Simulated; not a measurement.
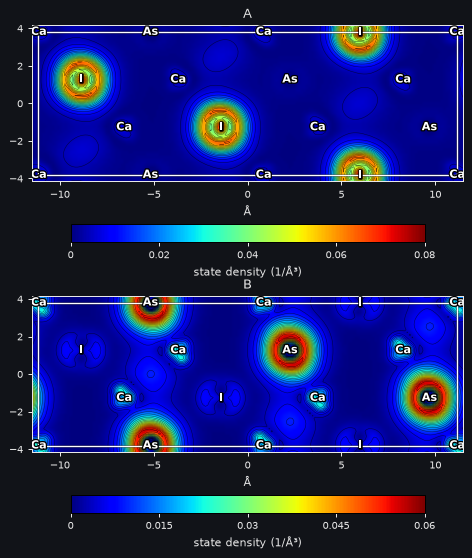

Ca₂AsI: densities of the states in two energy windows, on the (110) plane of the conventional cell.

Space group R-3m; the calculation finds a residual pressure of about −3 GPa at this fixed cell. Spin-orbit coupling, left out here, splits and shifts the levels of such heavy elements, by tenths of an eV up to several eV.

These are results of DFT LDA, scalar-relativistic, plane waves, PAW, not measurements.

In a PAW calculation such maps are meaningful between the atoms, not at the nuclei.

The windows, about the valence-band maximum, are −4.4 to −2.3 eV and −2.0 to 0.0 eV. Which panel shows which?

Panel A: −4.4 to −2.3 eV, a separate group of bands, mainly I 5p (90 %).
Panel B: −2.0 to 0.0 eV, the whole upper valence band, mainly As 4p (85 %).
The characters are Löwdin shares on a minimal set of atomic orbitals.

The run took 82 s on 1 thread of Arm Neoverse N1, on a shared host, peak memory 0.71 GiB.
